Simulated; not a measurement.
# WSe$_{2}$: band-structure calculation (part 2 of 2)

The same run, continued: WSe$_{2}$ (P-3m1, 6 atoms in the cell); DFT, dielectric-dependent PBE0 (fraction 1/eps_inf of PBE), plane waves, PAW, no spin polarisation; cutoff 420 eV, 6×6×2 k-mesh, fixed occupations. The structure derives from a Materials Project entry. The geometry comes from this level: r2scan-rvv10.

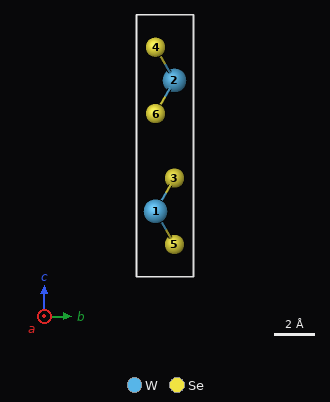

*The input geometry (ball-and-stick view of the cell of the calculation, along the a axis; atoms are numbered from 1 in the order of the input).*

## File rho_z.tsv
```
# z_ang	rho[e/angstrom^3]
# format = dft-planar-average/11
# lattice	3.299631805	0.000000000	0.000000000
# lattice	-1.649815902	2.857564966	0.000000000
# lattice	0.000000000	0.000000000	13.149585336
# sites	6
# site	74	1.649815902	0.952521655	3.290025082
# site	74	0.000000000	1.905043311	9.859560254
# site	34	0.000000000	1.905043311	4.955456760
# site	34	1.649815902	0.952521655	11.524984776
# site	34	0.000000000	1.905043311	1.624600560
# site	34	1.649815902	0.952521655	8.194128576
0.000000	4.254258e-2
0.146107	4.646588e-2
0.292213	5.954803e-2
0.438320	8.292166e-2
0.584426	1.200402e-1
0.730533	1.724972e-1
0.876639	2.466909e-1
1.022746	3.754483e-1
1.168852	6.320332e-1
1.314959	1.102762e0
1.461065	1.715495e0
1.607172	2.082067e0
1.753278	1.875348e0
1.899385	1.310498e0
2.045491	8.213378e-1
2.191598	5.613241e-1
2.337704	4.695265e-1
2.483811	4.857535e-1
2.629917	5.888731e-1
2.776024	7.596197e-1
2.922130	9.435502e-1
3.068237	1.073224e0
3.214343	1.128651e0
3.360450	1.129504e0
3.506556	1.076447e0
3.652663	9.494629e-1
3.798769	7.664587e-1
3.944876	5.940285e-1
4.090982	4.880191e-1
4.237089	4.684274e-1
4.383195	5.555989e-1
4.529302	8.080604e-1
4.675408	1.289567e0
4.821515	1.858410e0
4.967621	2.085056e0
5.113728	1.735976e0
5.259834	1.123813e0
5.405941	6.449349e-1
5.552047	3.819269e-1
5.698154	2.501138e-1
5.844260	1.747641e-1
5.990367	1.217845e-1
6.136473	8.417464e-2
6.282580	6.049319e-2
6.428686	4.720256e-2
6.574793	4.323503e-2
6.720899	4.720256e-2
6.867006	6.049319e-2
7.013112	8.417464e-2
7.159219	1.217845e-1
7.305325	1.747641e-1
7.451432	2.501138e-1
7.597538	3.819269e-1
7.743645	6.449349e-1
7.889751	1.123813e0
8.035858	1.735976e0
8.181964	2.085056e0
8.328071	1.858410e0
8.474177	1.289567e0
8.620284	8.080604e-1
8.766390	5.555989e-1
8.912497	4.684274e-1
9.058603	4.880191e-1
9.204710	5.940285e-1
9.350816	7.664587e-1
9.496923	9.494629e-1
9.643029	1.076447e0
9.789136	1.129504e0
9.935242	1.128651e0
10.081349	1.073224e0
10.227455	9.435502e-1
10.373562	7.596197e-1
10.519668	5.888731e-1
10.665775	4.857535e-1
10.811881	4.695265e-1
10.957988	5.613241e-1
11.104094	8.213378e-1
11.250201	1.310498e0
11.396307	1.875348e0
11.542414	2.082067e0
11.688520	1.715495e0
11.834627	1.102762e0
11.980733	6.320332e-1
12.126840	3.754483e-1
12.272946	2.466909e-1
12.419053	1.724972e-1
12.565159	1.200402e-1
12.711266	8.292166e-2
12.857372	5.954803e-2
13.003479	4.646588e-2
```

## File v_z.tsv
```
# z_ang	v_es[eV]	v_tot[eV]
# format = dft-planar-average/11
# xc	{"exchange":"pbe","correlation":"pbe","exx":{"coeff":0.08133820161673673,"omega":null}}
# density_cutoff_ev	1680
# datasets	W=:simpson_from_first_knot:soft:fock:shift=0	Se=:simpson_from_first_knot:soft:fock:shift=0
# lattice	3.299631805	0.000000000	0.000000000
# lattice	-1.649815902	2.857564966	0.000000000
# lattice	0.000000000	0.000000000	13.149585336
# sites	6
# site	74	1.649815902	0.952521655	3.290025082
# site	74	0.000000000	1.905043311	9.859560254
# site	34	0.000000000	1.905043311	4.955456760
# site	34	1.649815902	0.952521655	11.524984776
# site	34	0.000000000	1.905043311	1.624600560
# site	34	1.649815902	0.952521655	8.194128576
0.000000	1.663442e1	1.165453e1
0.146107	1.654981e1	1.143508e1
0.292213	1.628511e1	1.077308e1
0.438320	1.578522e1	9.721166e0
0.584426	1.493093e1	8.191157e0
0.730533	1.342018e1	5.868562e0
0.876639	1.144181e1	3.057008e0
1.022746	9.768314e0	5.905743e-1
1.168852	8.721654e0	-1.221127e0
1.314959	8.123128e0	-2.527298e0
1.461065	7.760267e0	-3.448622e0
1.607172	7.527608e0	-4.027546e0
1.753278	7.339740e0	-4.330343e0
1.899385	7.141212e0	-4.442309e0
2.045491	6.893670e0	-4.476954e0
2.191598	6.652306e0	-4.508555e0
2.337704	6.408386e0	-4.680683e0
2.483811	5.747796e0	-5.458718e0
2.629917	4.128181e0	-7.418127e0
2.776024	1.689266e0	-1.039654e1
2.922130	-7.751562e-1	-1.344072e1
3.068237	-2.691726e0	-1.582007e1
3.214343	-3.739248e0	-1.712400e1
3.360450	-3.758103e0	-1.714757e1
3.506556	-2.746122e0	-1.588766e1
3.652663	-8.559712e-1	-1.354096e1
3.798769	1.596114e0	-1.051097e1
3.944876	4.050523e0	-7.512332e0
4.090982	5.708071e0	-5.506471e0
4.237089	6.395316e0	-4.694516e0
4.383195	6.644450e0	-4.510782e0
4.529302	6.883929e0	-4.478147e0
4.675408	7.133009e0	-4.444449e0
4.821515	7.332768e0	-4.337440e0
4.967621	7.520264e0	-4.043077e0
5.113728	7.749757e0	-3.475607e0
5.259834	8.106399e0	-2.567317e0
5.405941	8.693244e0	-1.276549e0
5.552047	9.719153e0	5.134422e-1
5.698154	1.137085e1	2.956538e0
5.844260	1.335132e1	5.768409e0
5.990367	1.488708e1	8.115724e0
6.136473	1.575847e1	9.663642e0
6.282580	1.626599e1	1.072484e1
6.428686	1.653517e1	1.139193e1
6.574793	1.662094e1	1.161282e1
6.720899	1.653517e1	1.139193e1
6.867006	1.626599e1	1.072484e1
7.013112	1.575847e1	9.663642e0
7.159219	1.488708e1	8.115724e0
7.305325	1.335132e1	5.768409e0
7.451432	1.137085e1	2.956538e0
7.597538	9.719153e0	5.134422e-1
7.743645	8.693244e0	-1.276549e0
7.889751	8.106399e0	-2.567317e0
8.035858	7.749757e0	-3.475607e0
8.181964	7.520264e0	-4.043077e0
8.328071	7.332768e0	-4.337440e0
8.474177	7.133009e0	-4.444449e0
8.620284	6.883929e0	-4.478147e0
8.766390	6.644450e0	-4.510782e0
8.912497	6.395316e0	-4.694516e0
9.058603	5.708071e0	-5.506471e0
9.204710	4.050523e0	-7.512332e0
9.350816	1.596114e0	-1.051097e1
9.496923	-8.559712e-1	-1.354096e1
9.643029	-2.746122e0	-1.588766e1
9.789136	-3.758103e0	-1.714757e1
9.935242	-3.739248e0	-1.712400e1
10.081349	-2.691726e0	-1.582007e1
10.227455	-7.751562e-1	-1.344072e1
10.373562	1.689266e0	-1.039654e1
10.519668	4.128181e0	-7.418127e0
10.665775	5.747796e0	-5.458718e0
10.811881	6.408386e0	-4.680683e0
10.957988	6.652306e0	-4.508555e0
11.104094	6.893670e0	-4.476954e0
11.250201	7.141212e0	-4.442309e0
11.396307	7.339740e0	-4.330343e0
11.542414	7.527608e0	-4.027546e0
11.688520	7.760267e0	-3.448622e0
11.834627	8.123128e0	-2.527298e0
11.980733	8.721654e0	-1.221127e0
12.126840	9.768314e0	5.905743e-1
12.272946	1.144181e1	3.057008e0
12.419053	1.342018e1	5.868562e0
12.565159	1.493093e1	8.191157e0
12.711266	1.578522e1	9.721166e0
12.857372	1.628511e1	1.077308e1
13.003479	1.654981e1	1.143508e1
```

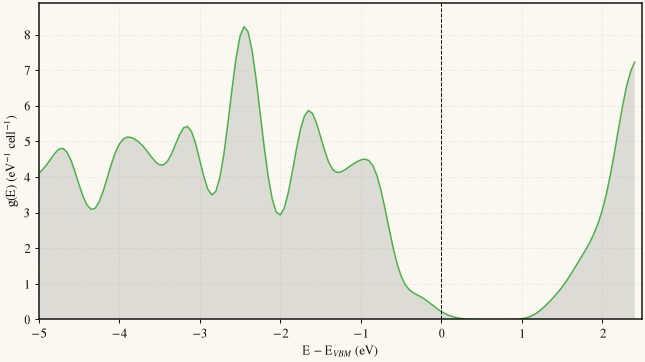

*Density of states (the curve is built from the levels of the k mesh with Gaussians 0.4 eV wide, which also blur the band edges), with energies from the valence-band top.*

There is a gap of 1.40 eV on the k-point mesh. The curves stop near 2.4 eV above the Fermi level, where the computed bands end. Small ripples come from the finite k-point mesh.

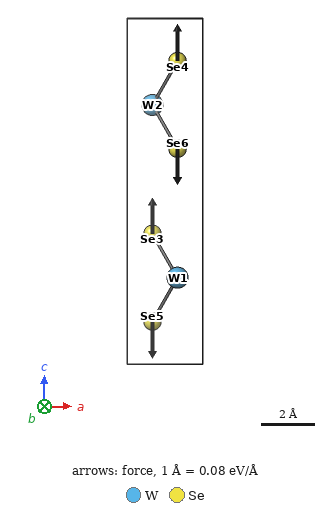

*Forces on the atoms as black arrows (ball-and-stick view of the cell of the calculation, along the b axis; atoms are numbered from 1 in the order of the input).*

The largest act on all 4 Se atoms (0.11 eV/Å). The geometry is not a stationary point of this energy.

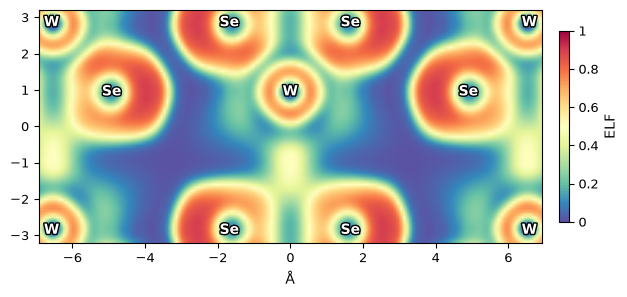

*Electron localisation function on the (110) plane of the conventional cell.*

Atoms in the plane: W and Se. W–Se (2.53 Å): the ELF is about 0.55 at the midpoint. The strong features right at W lie inside the PAW spheres (semicore, d or f shells) and say nothing about bonding. In a PAW calculation such maps are meaningful between the atoms, not at the nuclei.

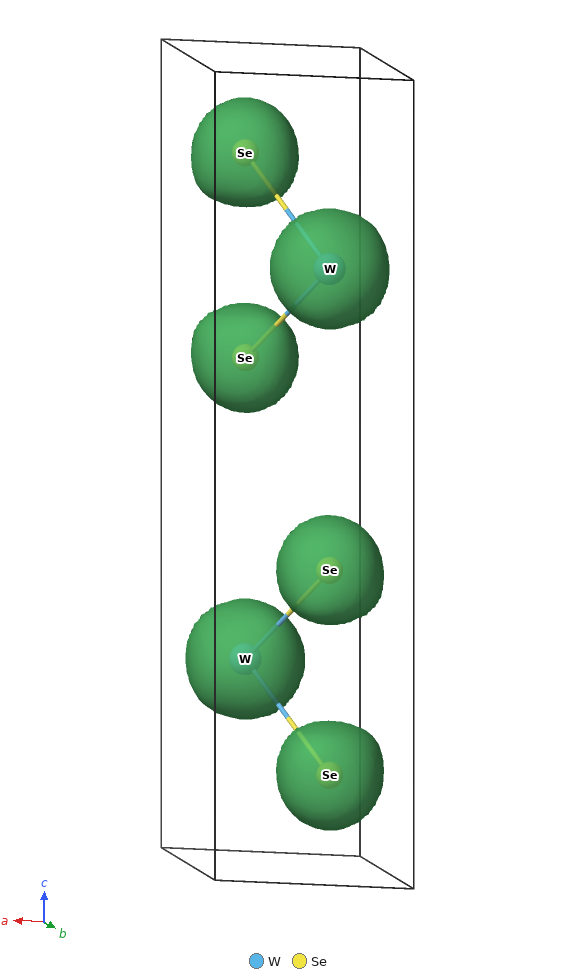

*Isosurface of the valence electron density at 0.8 e/Å³ (green), seen at an oblique angle. Sticks mark near contacts. The outline is the cell set on symmetry axes.*

At this value the density breaks into separate islands; it holds about 70 % of the electrons treated as valence (semicore included). It is pinched off along the W–Se (2.53 Å) contacts. On the grid the lowest density along these lines, outside the cores, is 0.56 e/Å³ (W–Se, 2.53 Å).

The run was set up as follows.

## Input
```yaml
crystal:
  lattice:
    - [3.2996318046, 0.0, 0.0]
    - [-1.6498159023, 2.8575649659, 0.0]
    - [0.0, 0.0, 13.149585336]
  atoms:
    - { symbol: W, position: [0.6666666667, 0.3333333333, 0.2501999111] }
    - { symbol: W, position: [0.3333333333, 0.6666666667, 0.7498000889] }
    - { symbol: Se, position: [0.3333333333, 0.6666666667, 0.3768527017] }
    - { symbol: Se, position: [0.6666666667, 0.3333333333, 0.8764523353] }
    - { symbol: Se, position: [0.3333333333, 0.6666666667, 0.1235476647] }
    - { symbol: Se, position: [0.6666666667, 0.3333333333, 0.6231472983] }
  host: atoms
kpoints:
  mp_grid: { grid: [6, 6, 2] }
  band_path:
    path:
      - [0.0, 0.0, 0.0]
      - [0.5, 0.0, 0.0]
      - [0.3333333333, 0.3333333333, 0.0]
      - [0.0, 0.0, 0.5]
      - [0.5, 0.0, 0.5]
      - [0.3333333333, 0.3333333333, 0.5]
      - [0.179687, 0.179688, 0.0]
    npoints: 1
hamiltonian:
  xc:
    exchange: pbe
    correlation: pbe
    exx: { coeff: inverse_dielectric }
scf:
  occupations: { method: fixed }
  n_extra_bands: 5
output:
  forces: true
  stress: true
  eigenvalues: true
  write_density: true
  write_potential: true
  elf: true
  volumetric_format: npy
```

Run as:
```bash
dft run input.yaml --threads 4 --pin off --max-ram 5529MiB --backend cpu --events-out ev --progress --plain --runs-dir out
```

## Key numbers

```json
{"quantity": "outcome", "value": "converged"}
{"quantity": "space group (tolerance 0.01 Å)", "value": "P-3m1 (164)"}
{"quantity": "electrons treated", "value": "92"}
{"quantity": "free energy", "value": "−42650.0797 eV"}
{"quantity": "Fermi energy", "value": "12.384 eV"}
{"quantity": "gap on the k-point mesh", "value": "1.40 eV"}
{"quantity": "pressure", "value": "1.95 GPa"}
{"quantity": "largest force (length of the vector)", "value": "0.114 eV/Å"}
{"quantity": "hardware", "value": "4 threads of Arm Neoverse V2, 24 GiB of memory available, shared host"}
{"quantity": "wall time", "value": "3.3 min (CPU time 12 min)"}
{"quantity": "peak memory", "value": "2.8 GiB"}
```

The program warns: the exchange loop's threshold is looser than advised for the stress; the SCF threshold is looser than advised for the printed stress. Spin–orbit coupling is left out, which matters for W.
